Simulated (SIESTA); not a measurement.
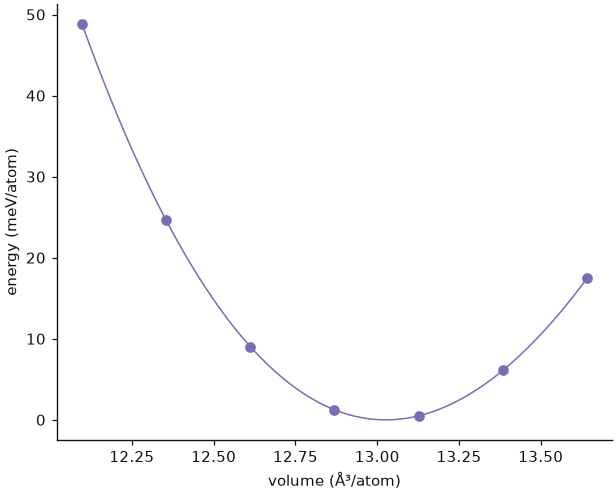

The picture above shows the energy against volume for ZrO₂, space group P4_2/mnm (No. 136).

The given structure:
```xyz
6
Lattice="4.8677 0.0000 0.0000 0.0000 4.8677 0.0000 0.0000 0.0000 3.2588" Properties=species:S:1:pos:R:3 pbc="T T T"
Zr    2.4339    2.4339    1.6294
Zr    0.0000    0.0000    0.0000
O     1.4876    3.3801    0.0000
O     3.9214    3.9214    1.6294
O     0.9463    0.9463    1.6294
O     3.3801    1.4876    0.0000
```

How it was computed, with SIESTA 5.4.2: DFT in numerical atomic orbitals with pseudopotentials, no spin polarisation; energies at scaled volumes of the given cell, shape and fractions fixed, counted from the fit's minimum, third-order Birch-Murnaghan fit. Level: PBEsol.

```json
{"setting": "k mesh", "value": "4×4×6"}
{"setting": "occupations", "value": "Fermi–Dirac"}
{"setting": "smearing width", "value": "0.05 eV"}
{"setting": "potentials", "value": "PseudoDojo 0.4 standard, converted to PSML, two zetas on semicore shells"}
{"setting": "program settings", "value": "basis DZP, mesh cutoff 800 Ry"}
```

This calculation gives: equilibrium volume 13.03 Å³/atom and bulk modulus 208 GPa.

Now the level changes from PBEsol to LDA. How do these quantities change?

The equilibrium volume falls from 13.03 to 12.77 Å³/atom (−2.0 %) and the bulk modulus rises from 208 to 220 GPa (+5.8 %).

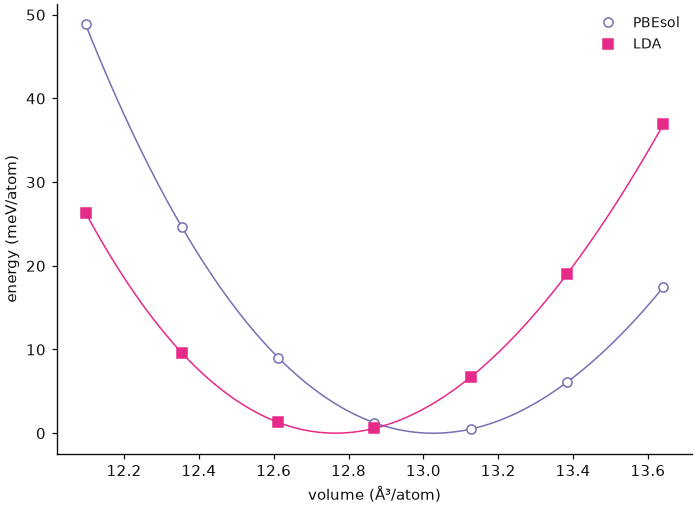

The two results together.

For both, limits of the calculation: mulliken charges of long orbitals; the atomic fractions, and in a volume scan the shape, are frozen while scaling, which makes layered, chain and framework solids too stiff.

V0 and the bulk modulus come from third-order Birch–Murnaghan fits.

Wall times with 6 atoms in the input, where recorded: LDA single point (6 runs), 1.9 to 2.2 min each; PBEsol single point (6 runs), 4.5 to 6 min each; LDA equation of state, 14 min; PBEsol equation of state, 37 min. They ran on one thread of AMD EPYC 7571 or Arm Neoverse V1. This isn't a like-for-like benchmark. The hosts were shared with other jobs.
